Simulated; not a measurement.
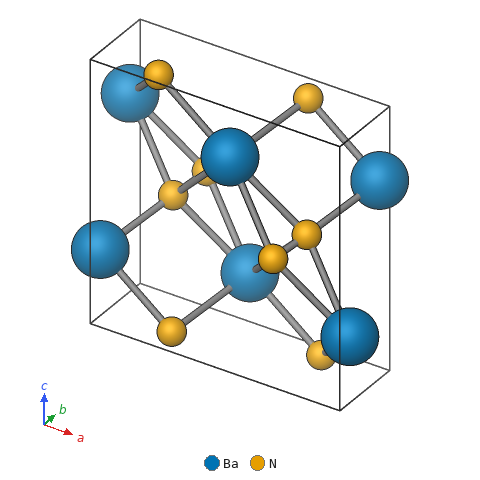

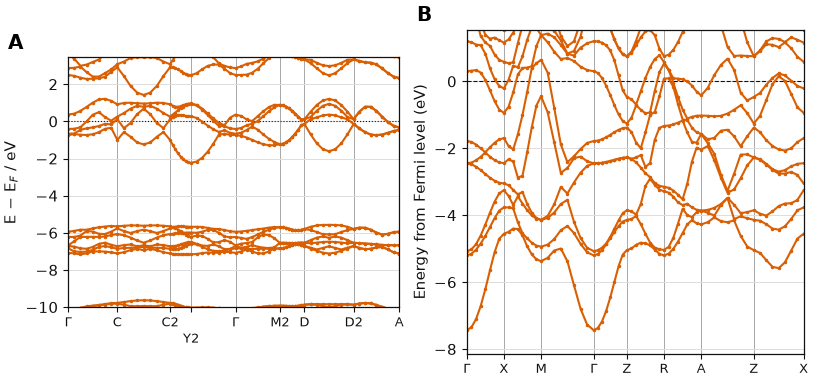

The first picture shows a structure, the second two computed band structures of different materials (energies from the Fermi level, put mid-gap where there is a gap). The structure was calculated with DFT, PBE, all-electron PAW with datasets made for the crystal, scalar-relativistic, no spin polarisation.

Which plot belongs to the structure shown?

Answer. A. The structure is BaN2, space group C2/c (No. 15), 6 atoms in the cell, and the calculation gives a metal. The other plot: B is TiRh, space group P4/mmm, 2 atoms in the cell (PBE, metal).

Timing: of two timed runs behind this (inputs of 2 to 6 atoms), the shorter took 15 s of wall time and the longer 1.9 min, on 1 to 2 threads (processor not recorded). The program was a development build.
